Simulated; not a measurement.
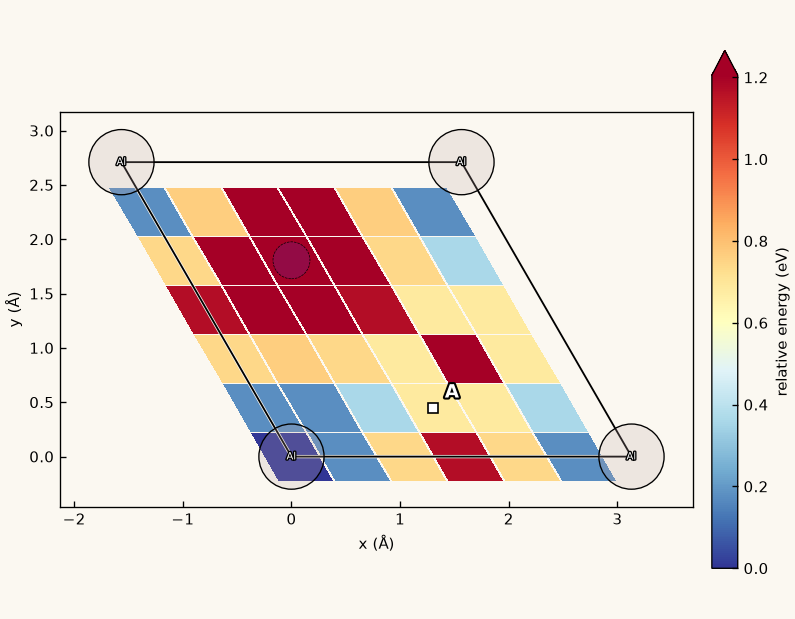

F on an AlN(001) slab cut from the P6_3mc phase, its upper half relaxed before the scan (32 atoms of substrate and one adsorbate in a 2 × 2 cell). 
- F is moved over the surface cell; relaxed at each place: the height of the adsorbate's atoms; substrate rigid; the origin of the map has the adsorbate above Al29.
- Places are given modulo a cell vector. The map is drawn in real space over the plane of the surface.
- The grid has 6 × 6 points; 10 points were computed and 26 follow by symmetry.
- Places are given in fractions of the 1 × 1 surface cell.
- Energies are in eV, from the lowest grid point.
- Energies and slopes of some neighbouring points disagree (a jump in structure or state, or too coarse a mesh). At some places the adsorbate sinks to or below the level of the top layer. The magnetic moment jumps between some neighbouring points.
- Computed with DFT PBE, scalar-relativistic, plane waves, PAW. Settings: cutoff 420 eV, k-mesh 6×6×1, gaussian smearing 0.05 eV, spin-polarised.

Drawn: one coloured cell a grid point, labelled circles for the atoms of the top layer and small ones for the second layer, the outline of one cell of the plane, one colour for all values above the top of the scale, the point A.

Q: Which way does the force act at A, and how strong is it?

A: A, at (3/6, 1/6) of the cell vectors, is not a stationary point. The computed force is 0.68 eV/Å in the plane, pointing up and left in the picture (components −0.51 and 0.45 eV/Å).

PAW datasets: the set soft_1.

A run of the calculation behind this (33 atoms in its input) took 94 min (wall time) on 4 threads of Arm Neoverse V2. Launch command: `dft run input.yaml --threads 4 --pin off --max-ram 12288MiB --backend cpu --events-out ev --progress --plain --runs-dir out`. The host was shared, and the program was a development build.
